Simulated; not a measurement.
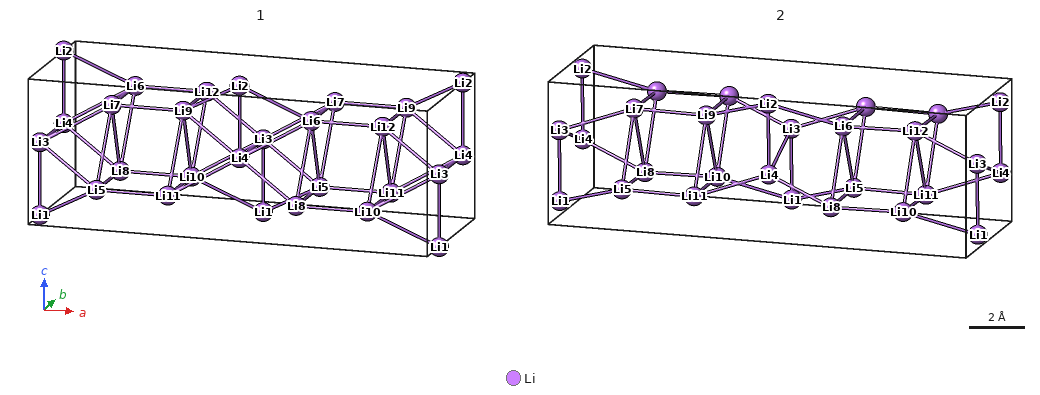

Two geometries of crystalline Li (built on the database_64 type), drawn at one scale. One is the start of a relaxation, the other its converged end. Style: ball-and-stick. Shown: the conventional cell (2 times the calculation's cell), slightly off an axis. Lengths and directions refer to the drawn axes.

All numbers below come from DFT PBE, scalar-relativistic, plane waves, PAW. Settings: plane-wave cutoff 420 eV; k-point mesh 8 × 8 × 8; occupations gaussian; smearing width 0.1 eV; no spin polarisation; cell and atoms relaxed; force threshold 0.01 eV/Å; at most 80 steps.

### Which of the two is the end point?

Structure 1 is the relaxed one. Case: structure listed in a database for this formula (Cmce, No. 64). Over 7 accepted moves (9 points after the start) the energy falls by 87.9 meV per cell of the calculation. Largest force component: 0.036 eV/Å at the start, 0.0022 eV/Å at the end. Pressure: 0.08 GPa at the start and 0.00 GPa at the end. The line search rejected the trial step at point 4 of the run, counted from 0. At 1 point the geometry stayed and the basis and grid were re-selected for the new cell (energy shift of less than 0.05 meV per cell of the calculation at most each time). The largest moves relative to the cell, 0.54 Å, are those of Li1, Li2, Li3 and Li4. Li4 goes along +c. The drawn cell changes as follows: a 16.093 → 15.372 Å (−4.5 %), b 5.575 → 5.761 Å (+3.3 %), c 5.407 → 5.518 Å (+2.1 %); the volume changes by +0.7 %. Among the contacts that change: Li1–Li12 3.298 → 2.975 Å, Li10–Li12 3.076 → 3.325 Å, Li1–Li2 3.044 → 2.879 Å, Li1–Li10 2.869 → 2.976 Å. Bond angles that change, for instance: Li3–Li4–Li3 138.4° → 179.9°, Li2–Li4–Li3 112.6° → 89.9°, Li2–Li4–Li3 68.3° → 90.1°. The space group (tolerance 0.01 Å) goes from Cmce (No. 64) to Pmma (No. 51). The run took of the order of 6 core-minutes on a shared host.
